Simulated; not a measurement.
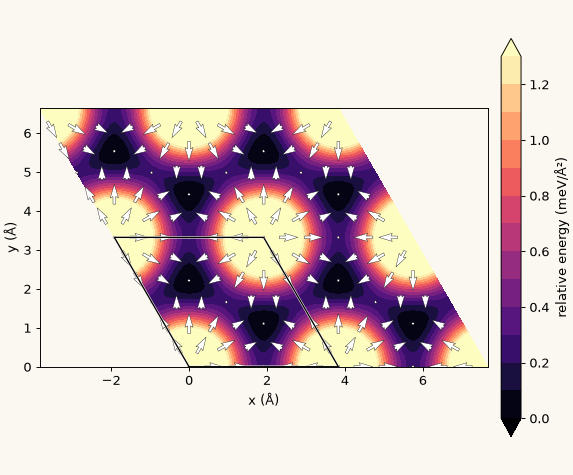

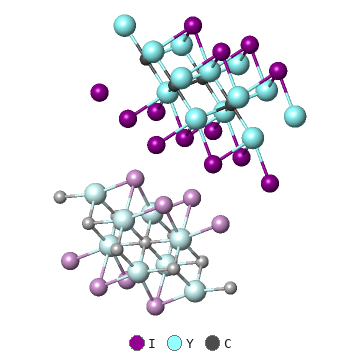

Energy landscape of a bilayer of two Y₂CI₂ sheets, the upper one turned by 180 degrees about the normal (10 atoms in the cell). The upper layer of a bilayer is slid over the lower one; relaxed at each slide: nothing; the origin of the map has I6 above I5; the distance between the facing planes is held at 3.98 Å. Places are given modulo a cell vector. The map is drawn in real space over the plane of the slide. Grid: 6 × 6 points; 7 points were computed and 29 follow by symmetry. All energies are given in meV/Å² relative to the lowest grid point. At a held distance the lowest stacking need not be the one that binds best once the distance relaxes. All numbers below come from an electronic-structure code, DFT PBE+D3(BJ), scalar-relativistic, plane waves, PAW. Settings: cutoff 420 eV, k-mesh 9×9×1, gaussian smearing 0.05 eV, no spin polarisation.

The picture shows filled contours, arrows along the force (downhill), their lengths compressed, the outline of one cell of the 2 × 2 shown, one colour for all values above the top of the scale. Between grid points the surface is interpolated. The second picture is the structure at the lowest point; the lower layer is drawn fainter.

> Summarise what can be read from the map.

The lowest grid point is at (2/6, 4/6) of the cell vectors; the map holds 2 wells of about this depth. The highest grid point, (0/6, 0/6) of the cell vectors, lies 2.49 meV/Å² above the lowest. On the interpolated surface the easiest way out of the lowest well to a well of about the same depth near (4/6, 2/6) of the cell vectors passes a barrier of about 0.25 meV/Å². Facing atoms of the upper layer at the lowest point: I above C of a deeper plane, the Y behind them above I; at the highest: I above I, the Y behind them above Y.

Grid values (meV/Å²):

| second ↓, first → | 0/6 | 1/6 | 2/6 | 3/6 | 4/6 | 5/6 |
| --- | --- | --- | --- | --- | --- | --- |
| 5/6 | 1.92 | 1.08 | 0.26 | 0.26 | 1.08 | 1.92 |
| 4/6 | 0.80 | 0.26 | 0.00 | 0.26 | 0.80 | 1.08 |
| 3/6 | 0.25 | 0.26 | 0.26 | 0.25 | 0.26 | 0.26 |
| 2/6 | 0.80 | 1.08 | 0.80 | 0.26 | 0.00 | 0.26 |
| 1/6 | 1.92 | 1.92 | 1.08 | 0.26 | 0.26 | 1.08 |
| 0/6 | 2.49 | 1.92 | 0.80 | 0.25 | 0.80 | 1.92 |

Each point was launched as `dft run input.yaml --threads 1 --pin off --max-ram 3072MiB --backend cpu --events-out ev --progress --plain --runs-dir out`. The whole map (7 points run) took 5.7 min on 1 thread of Intel(R) Xeon(R) 6975P-C (Granite Rapids) (shared host).
